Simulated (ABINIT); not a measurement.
# Geometry relaxation of InP (part 2 of 2)

The same run, continued: InP (F-43m, 2 atoms in the cell); Kohn-Sham DFT of a periodic cell, LDA, PseudoDojo NC SR LDA v0.4.1 standard, no spin polarisation (ABINIT 10.8.3); cutoff 843.55 eV, 6×6×6 k-mesh, fermi-dirac of 0.05 eV. The structure derives from an entry of the Crystallography Open Database.

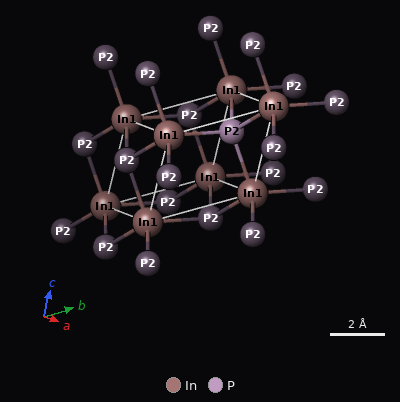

**Figure 1.** The geometry at step 2 of the log (ball-and-stick view of the cell of the calculation, seen slightly off an axis; neighbours outside the cell are drawn fainter; atoms are numbered from 1 in the order of the input).

Log, continued
```
--------------------------------------------------------------------------------

---SELF-CONSISTENT-FIELD CONVERGENCE--------------------------------------------

--- !BeginCycle
iteration_state: {dtset: 1, itime: 3, icycle: 1, }
solver: {iscf: 7, nstep: 80, nline: 4, wfoptalg: 0, }
tolerances: {tolvrs: 1.00E-12, }
...

     iter   Etot(hartree)      deltaE(h)  residm     vres2
 ETOT  1  -73.215203390274    -7.322E+01 1.530E-02 3.736E+01
 ETOT  2  -73.218022093001    -2.819E-03 7.549E-05 2.621E+00
 ETOT  3  -73.218352520366    -3.304E-04 1.433E-05 3.629E-01
 ETOT  4  -73.218380777522    -2.826E-05 4.975E-06 4.337E-03
 ETOT  5  -73.218381313857    -5.363E-07 1.639E-06 3.350E-04
 ETOT  6  -73.218381345040    -3.118E-08 3.003E-06 2.084E-06
 ETOT  7  -73.218381345167    -1.272E-10 1.529E-06 7.563E-08
 ETOT  8  -73.218381345171    -4.349E-12 2.886E-06 7.512E-09
 ETOT  9  -73.218381345174    -2.998E-12 1.443E-06 2.282E-10
 ETOT 10  -73.218381345172     1.819E-12 2.699E-06 7.282E-12
 ETOT 11  -73.218381345172     0.000E+00 1.336E-06 4.856E-15

 At SCF step   11       vres2   =  4.86E-15 < tolvrs=  1.00E-12 =>converged.

 Cartesian components of stress tensor (hartree/bohr^3)
  sigma(1 1)= -1.70213950E-06  sigma(3 2)=  0.00000000E+00
  sigma(2 2)= -1.70213950E-06  sigma(3 1)=  0.00000000E+00
  sigma(3 3)= -1.70213950E-06  sigma(2 1)=  0.00000000E+00

--- !ResultsGS
iteration_state: {dtset: 1, itime: 3, icycle: 1, }
comment   : Summary of ground state results
lattice_vectors:
- [  0.0000000,   5.5010413,   5.5010413, ]
- [  5.5010413,   0.0000000,   5.5010413, ]
- [  5.5010413,   5.5010413,   0.0000000, ]
lattice_lengths: [   7.77965,    7.77965,    7.77965, ]
lattice_angles: [ 60.000,  60.000,  60.000, ] # degrees, (23, 13, 12)
lattice_volume:   3.3293903E+02
convergence: {deltae:  0.000E+00, res2:  4.856E-15, residm:  1.336E-06, diffor: null, }
etotal    :  -7.32183813E+01
entropy   :   0.00000000E+00
fermie    :   1.77719129E-01
cartesian_stress_tensor: # hartree/bohr^3
- [ -1.70213950E-06,   0.00000000E+00,   0.00000000E+00, ]
- [  0.00000000E+00,  -1.70213950E-06,   0.00000000E+00, ]
- [  0.00000000E+00,   0.00000000E+00,  -1.70213950E-06, ]
pressure_GPa:   5.0079E-02
xred      :
- [  1.2497E-48,   1.3514E-30,   1.2497E-48, In]
- [  7.5000E-01,   7.5000E-01,   7.5000E-01,  P]
cartesian_forces: # hartree/bohr
- [ -0.00000000E+00,  -0.00000000E+00,  -0.00000000E+00, ]
- [ -0.00000000E+00,  -0.00000000E+00,  -0.00000000E+00, ]
force_length_stats: {min:   0.00000000E+00, max:   0.00000000E+00, mean:   0.00000000E+00, }
...

 Integrated electronic density in atomic spheres:
 ------------------------------------------------
 Atom  Sphere_radius  Integrated_density
    1        2.00000          9.91896111
    2        2.00000          2.76893425

---OUTPUT-----------------------------------------------------------------------

 Cartesian coordinates (xcart) [bohr]
  7.43422023409319E-30  1.37493479332073E-47  7.43422023409319E-30
  8.25156192889624E+00  8.25156192889624E+00  8.25156192889624E+00
 Reduced coordinates (xred)
  1.24970412132444E-48  1.35142054888891E-30  1.24970412132444E-48
  7.50000000000000E-01  7.50000000000000E-01  7.50000000000000E-01
 Cartesian forces (fcart) [Ha/bohr]; max,rms= 0.00000E+00 0.00000E+00 (free atoms)
 -0.00000000000000E+00 -0.00000000000000E+00 -0.00000000000000E+00
 -0.00000000000000E+00 -0.00000000000000E+00 -0.00000000000000E+00
 Gradient of E wrt nuclear positions in reduced coordinates (gred)
  0.00000000000000E+00  0.00000000000000E+00  0.00000000000000E+00
  0.00000000000000E+00  0.00000000000000E+00  0.00000000000000E+00
 Scale of Primitive Cell (acell) [bohr]
  7.77964719373771E+00  7.77964719373771E+00  7.77964719373771E+00
 Real space primitive translations (rprimd) [bohr]
  0.00000000000000E+00  5.50104128593083E+00  5.50104128593083E+00
  5.50104128593083E+00  0.00000000000000E+00  5.50104128593083E+00
  5.50104128593083E+00  5.50104128593083E+00  0.00000000000000E+00
 Unitary Cell Volume (ucvol) [Bohr^3]=  3.32939029179824E+02
 Angles (23,13,12)= [degrees]
  6.00000000000000E+01  6.00000000000000E+01  6.00000000000000E+01
 Lengths [Bohr]
  7.77964719373771E+00  7.77964719373771E+00  7.77964719373771E+00
 Stress tensor in cartesian coordinates (strten) [Ha/bohr^3]
 -1.70213949813106E-06  0.00000000000000E+00  0.00000000000000E+00
  0.00000000000000E+00 -1.70213949812932E-06  0.00000000000000E+00
  0.00000000000000E+00  0.00000000000000E+00 -1.70213949812932E-06
 Total energy (etotal) [Ha]= -7.32183813451724E+01

 Difference of energy with previous step (new-old):
           Absolute (Ha)=-9.43629E-05
           Relative     =-1.28879E-06

--- Iteration: ( 4/50) Internal Cycle: (1/1)
--------------------------------------------------------------------------------

---SELF-CONSISTENT-FIELD CONVERGENCE--------------------------------------------

--- !BeginCycle
iteration_state: {dtset: 1, itime: 4, icycle: 1, }
solver: {iscf: 7, nstep: 80, nline: 4, wfoptalg: 0, }
tolerances: {tolvrs: 1.00E-12, }
...

     iter   Etot(hartree)      deltaE(h)  residm     vres2
 ETOT  1  -73.218375286390    -7.322E+01 1.539E-06 7.323E-02
 ETOT  2  -73.218380838133    -5.552E-06 1.157E-06 5.088E-03
 ETOT  3  -73.218381492171    -6.540E-07 1.959E-06 6.989E-04
 ETOT  4  -73.218381547054    -5.488E-08 1.137E-06 8.297E-06
 ETOT  5  -73.218381548009    -9.551E-10 1.926E-06 5.753E-07
 ETOT  6  -73.218381548060    -5.132E-11 1.053E-06 4.412E-09
 ETOT  7  -73.218381548060    -2.558E-13 1.793E-06 1.494E-10
 ETOT  8  -73.218381548060     4.974E-13 9.751E-07 1.485E-11
 ETOT  9  -73.218381548063    -2.601E-12 1.662E-06 4.634E-13

 At SCF step    9       vres2   =  4.63E-13 < tolvrs=  1.00E-12 =>converged.

 Cartesian components of stress tensor (hartree/bohr^3)
  sigma(1 1)= -1.54157629E-08  sigma(3 2)=  0.00000000E+00
  sigma(2 2)= -1.54157629E-08  sigma(3 1)=  0.00000000E+00
  sigma(3 3)= -1.54157629E-08  sigma(2 1)=  0.00000000E+00

--- !ResultsGS
iteration_state: {dtset: 1, itime: 4, icycle: 1, }
comment   : Summary of ground state results
lattice_vectors:
- [  0.0000000,   5.5023199,   5.5023199, ]
- [  5.5023199,   0.0000000,   5.5023199, ]
- [  5.5023199,   5.5023199,   0.0000000, ]
lattice_lengths: [   7.78146,    7.78146,    7.78146, ]
lattice_angles: [ 60.000,  60.000,  60.000, ] # degrees, (23, 13, 12)
lattice_volume:   3.3317125E+02
convergence: {deltae: -2.601E-12, res2:  4.634E-13, residm:  1.662E-06, diffor: null, }
etotal    :  -7.32183815E+01
entropy   :   0.00000000E+00
fermie    :   1.77380308E-01
cartesian_stress_tensor: # hartree/bohr^3
- [ -1.54157629E-08,   0.00000000E+00,   0.00000000E+00, ]
- [  0.00000000E+00,  -1.54157629E-08,   0.00000000E+00, ]
- [  0.00000000E+00,   0.00000000E+00,  -1.54157629E-08, ]
pressure_GPa:   4.5355E-04
xred      :
- [  1.2058E-48,   1.3039E-30,   1.2058E-48, In]
- [  7.5000E-01,   7.5000E-01,   7.5000E-01,  P]
cartesian_forces: # hartree/bohr
- [  2.86737563E-31,   2.86737563E-31,   6.69054313E-31, ]
- [ -2.86737563E-31,  -2.86737563E-31,  -6.69054313E-31, ]
force_length_stats: {min:   7.82349368E-31, max:   7.82349368E-31, mean:   7.82349368E-31, }
...

 Integrated electronic density in atomic spheres:
 ------------------------------------------------
 Atom  Sphere_radius  Integrated_density
    1        2.00000          9.92016380
    2        2.00000          2.76985434

---OUTPUT-----------------------------------------------------------------------

 Cartesian coordinates (xcart) [bohr]
  7.17462376945071E-30  1.32692327358890E-47  7.17462376945071E-30
  8.25347992255189E+00  8.25347992255189E+00  8.25347992255189E+00
 Reduced coordinates (xred)
  1.20578527424826E-48  1.30392704109815E-30  1.20578527424826E-48
  7.50000000000000E-01  7.50000000000000E-01  7.50000000000000E-01
 Cartesian forces (fcart) [Ha/bohr]; max,rms= 6.69054E-31 4.51690E-31 (free atoms)
  2.86737562563951E-31  2.86737562563951E-31  6.69054312649219E-31
 -2.86737562563951E-31 -2.86737562563951E-31 -6.69054312649219E-31
 Gradient of E wrt nuclear positions in reduced coordinates (gred)
 -5.25907270147341E-30 -5.25907270147341E-30 -3.15544362088405E-30
  5.25907270147341E-30  5.25907270147341E-30  3.15544362088405E-30
 Scale of Primitive Cell (acell) [bohr]
  7.78145549549795E+00  7.78145549549795E+00  7.78145549549795E+00
 Real space primitive translations (rprimd) [bohr]
  0.00000000000000E+00  5.50231994836793E+00  5.50231994836793E+00
  5.50231994836793E+00  0.00000000000000E+00  5.50231994836793E+00
  5.50231994836793E+00  5.50231994836793E+00  0.00000000000000E+00
 Unitary Cell Volume (ucvol) [Bohr^3]=  3.33171248265046E+02
 Angles (23,13,12)= [degrees]
  6.00000000000000E+01  6.00000000000000E+01  6.00000000000000E+01
 Lengths [Bohr]
  7.78145549549795E+00  7.78145549549795E+00  7.78145549549795E+00
 Stress tensor in cartesian coordinates (strten) [Ha/bohr^3]
 -1.54157629205301E-08  0.00000000000000E+00  0.00000000000000E+00
  0.00000000000000E+00 -1.54157629213975E-08  0.00000000000000E+00
  0.00000000000000E+00  0.00000000000000E+00 -1.54157629205301E-08
 Total energy (etotal) [Ha]= -7.32183815480626E+01

 Difference of energy with previous step (new-old):
           Absolute (Ha)=-2.02890E-07
           Relative     =-2.77103E-09

 At Broyd/MD step   4, gradients are converged :
  max grad (force/stress) = 1.5416E-06 < tolmxf= 2.0000E-05 ha/bohr (free atoms)

================================================================================

 ----iterations are completed or convergence reached----

 Mean square residual over all n,k,spin=   79.930E-10; max=  16.625E-07
 reduced coordinates (array xred) for    2 atoms
       0.000000000000      0.000000000000      0.000000000000
       0.750000000000      0.750000000000      0.750000000000
 rms dE/dt=  6.5966E-30; max dE/dt=  0.0000E+00; dE/dt below (all hartree)
    1      -0.000000000000     -0.000000000000     -0.000000000000
    2       0.000000000000      0.000000000000      0.000000000000

 cartesian coordinates (angstrom) at end:
    1      0.00000000000000     0.00000000000000     0.00000000000000
    2      4.36755348269692     4.36755348269692     4.36755348269692

 cartesian forces (hartree/bohr) at end:
    1      0.00000000000000     0.00000000000000     0.00000000000000
    2     -0.00000000000000    -0.00000000000000    -0.00000000000000
 frms,max,avg= 4.5168962E-31 6.6905431E-31   0.000E+00  0.000E+00  0.000E+00 h/b

 cartesian forces (eV/Angstrom) at end:
    1      0.00000000000000     0.00000000000000     0.00000000000000
    2     -0.00000000000000    -0.00000000000000    -0.00000000000000
 frms,max,avg= 2.3226814E-29 3.4404156E-29   0.000E+00  0.000E+00  0.000E+00 e/A
 length scales=  7.781455495498  7.781455495498  7.781455495498 bohr
              =  4.117768913080  4.117768913080  4.117768913080 angstroms
 Fermi (or HOMO) energy (hartree) =   0.17738   Average Vxc (hartree)=  -0.36206
 Eigenvalues (hartree) for nkpt=  16  k points:
 kpt#   1, nband= 13, wtk=  0.00463, kpt=  0.0000  0.0000  0.0000 (reduced coord)
  -0.35880   -0.35880   -0.35880   -0.35283   -0.35283   -0.26417    0.16553    0.16553
   0.16553    0.18718    0.31104    0.31104    0.31104
      occupation numbers for kpt#   1
   2.00000    2.00000    2.00000    2.00000    2.00000    2.00000    1.99683    1.99683
   1.99683    0.00958    0.00000    0.00000    0.00000
 prteigrs : prtvol=0 or 1, do not print more k-points.

--- !EnergyTerms
iteration_state     : {dtset: 1, itime: 4, icycle: 1, }
comment             : Components of total free energy in Hartree
kinetic             :  4.42257443995829E+01
hartree             :  1.81993280465309E+01
xc                  : -2.17907141165001E+01
Ewald energy        : -4.51498153418211E+01
psp_core            :  1.74365440641017E+00
local_psp           : -5.67511160725458E+01
non_local_psp       : -1.36954617410840E+01
internal            : -7.32183804194270E+01
'-kT*entropy'       : -1.12863555375787E-06
total_energy        : -7.32183815480626E+01
total_energy_eV     : -1.99237366060994E+03
band_energy         : -3.62374452113009E+00
...

 Cartesian components of stress tensor (hartree/bohr^3)
  sigma(1 1)= -1.54157629E-08  sigma(3 2)=  0.00000000E+00
  sigma(2 2)= -1.54157629E-08  sigma(3 1)=  0.00000000E+00
  sigma(3 3)= -1.54157629E-08  sigma(2 1)=  0.00000000E+00

-Cartesian components of stress tensor (GPa)         [Pressure=  4.5355E-04 GPa]
- sigma(1 1)= -4.53547404E-04  sigma(3 2)=  0.00000000E+00
- sigma(2 2)= -4.53547404E-04  sigma(3 1)=  0.00000000E+00
- sigma(3 3)= -4.53547404E-04  sigma(2 1)=  0.00000000E+00

== END DATASET(S) ==============================================================
================================================================================

 -outvars: echo values of variables after computation  --------
            acell      7.7814554955E+00  7.7814554955E+00  7.7814554955E+00 Bohr
           etotal     -7.3218381548E+01
            fcart      2.8673756256E-31  2.8673756256E-31  6.6905431265E-31
                      -2.8673756256E-31 -2.8673756256E-31 -6.6905431265E-31
            rprim      0.0000000000E+00  7.0710678119E-01  7.0710678119E-01
                       7.0710678119E-01  0.0000000000E+00  7.0710678119E-01
                       7.0710678119E-01  7.0710678119E-01  0.0000000000E+00
           strten     -1.5415762921E-08 -1.5415762921E-08 -1.5415762921E-08
                       0.0000000000E+00  0.0000000000E+00  0.0000000000E+00
           xangst      3.7966473930E-30  7.0217755652E-48  3.7966473930E-30
                       4.3675534827E+00  4.3675534827E+00  4.3675534827E+00
             xred      1.2057852742E-48  1.3039270411E-30  1.2057852742E-48
                       7.5000000000E-01  7.5000000000E-01  7.5000000000E-01
 Calculation completed.
```

Trajectory as extended XYZ (Å, eV, eV/Å), 4 frames, from step=0 to step=3
```
2
Lattice="0.0000 2.9305 2.9305 2.9305 0.0000 2.9305 2.9305 2.9305 0.0000" Properties=species:S:1:pos:R:3:forces:R:3 step=0 energy=-1992.36952
In    0.0000    0.0000    0.0000    0.0000   0.0000   0.0000
P     4.3957    4.3957    4.3957    0.0000   0.0000   0.0000
2
Lattice="0.0000 2.9265 2.9265 2.9265 0.0000 2.9265 2.9265 2.9265 0.0000" Properties=species:S:1:pos:R:3:forces:R:3 step=1 energy=-1992.37109
In    0.0000    0.0000    0.0000    0.0000   0.0000   0.0000
P     4.3897    4.3897    4.3897    0.0000   0.0000   0.0000
2
Lattice="0.0000 2.9110 2.9110 2.9110 0.0000 2.9110 2.9110 2.9110 0.0000" Properties=species:S:1:pos:R:3:forces:R:3 step=2 energy=-1992.37366
In    0.0000    0.0000    0.0000    0.0000   0.0000   0.0000
P     4.3665    4.3665    4.3665    0.0000   0.0000   0.0000
2
Lattice="0.0000 2.9117 2.9117 2.9117 0.0000 2.9117 2.9117 2.9117 0.0000" Properties=species:S:1:pos:R:3:forces:R:3 step=3 energy=-1992.37366
In    0.0000    0.0000    0.0000    0.0000   0.0000   0.0000
P     4.3676    4.3676    4.3676    0.0000   0.0000   0.0000
```

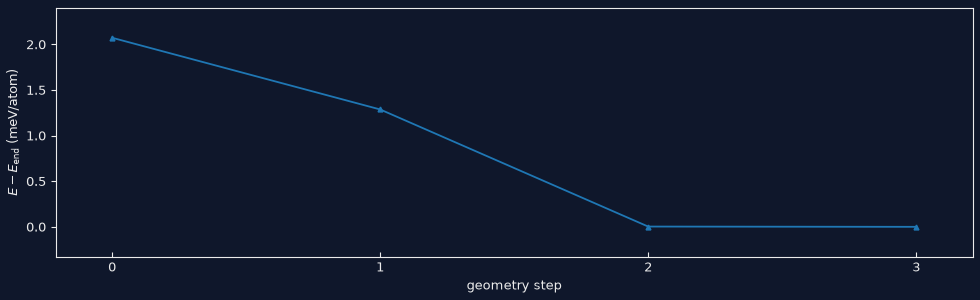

**Figure 2.** Progress of the relaxation, step by step (steps are counted from 0).

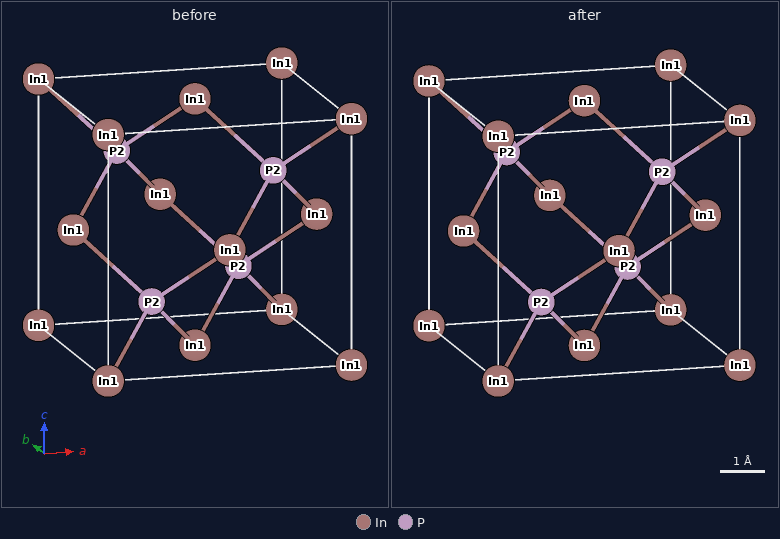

**Figure 3.** Before (left) and after (right) the relaxation, at one scale (ball-and-stick view of the cell 4 times as large as that of the calculation, set on its symmetry axes, seen slightly off an axis). Over 3 geometry steps the energy falls by 2.1 meV per atom. All forces vanish by symmetry, so only the cell relaxes. No atom moves by more than 0.005 Å relative to the cell. The drawn cell changes as follows: a = b = c 5.861 → 5.823 Å (−0.6 %); the volume changes by −1.9 %. Among the contacts that change: In1–P2 2.538 → 2.522 Å. The space group stays F-43m (No. 216). (Atoms are counted from 1 in the order of the input.)

The run was set up as follows.

Input
```
# Pseudopotentials
pp_dirpath "./"
pseudos "In.upf, P.upf"

# Structure
acell 7.83169184 7.83169184 7.83169184
rprim
     0.0000000000     0.7071067812     0.7071067812
     0.7071067812     0.0000000000     0.7071067812
     0.7071067812     0.7071067812     0.0000000000
ntypat 2
znucl 49 15
natom 2
typat 1 2
chkprim 0
chksymtnons 0
tolsym 1.0e-6
xred
            0.0            0.0            0.0
            3/4            3/4            3/4

# Plane-wave basis
ecut 843.552974 eV
ecutsm 0.5

# k points
kptopt 1
ngkpt 6 6 6
nshiftk 1
shiftk 0.0 0.0 0.0

# Exchange and correlation
ixc 7

# Bands and occupations
nband 13
occopt 3
tsmear 0.00183747

# SCF cycle
nstep 80
tolvrs 1.0e-12

# Output
iomode 3
prteig 0
prtebands 0
prtwf 0
prtden 0

# Relaxation
ionmov 22
optcell 2
ntime 50
tolmxf 2.0e-5
dilatmx 1.08
```

Launched with:
```bash
abinit run.abi > log 2>&1
```

Results in brief

| quantity | value |
| --- | --- |
| outcome | converged |
| space group (tolerance 0.01 Å) | F-43m (216) |
| electrons treated | 18 |
| free energy | −1992.3737 eV |
| Fermi energy | 4.827 eV |
| gap on the k-point mesh | 0.59 eV |
| pressure | 0.00 GPa |
| final volume | 49.37 Å³ |
| largest force (length of the vector) at the end | under 0.001 eV/Å |
| final cell | a = 4.118 Å, b = 4.118 Å, c = 4.118 Å, α = 60.00°, β = 60.00°, γ = 60.00° |
| hardware | 1 thread of Arm Neoverse V1, 24 GiB of memory available, shared host |
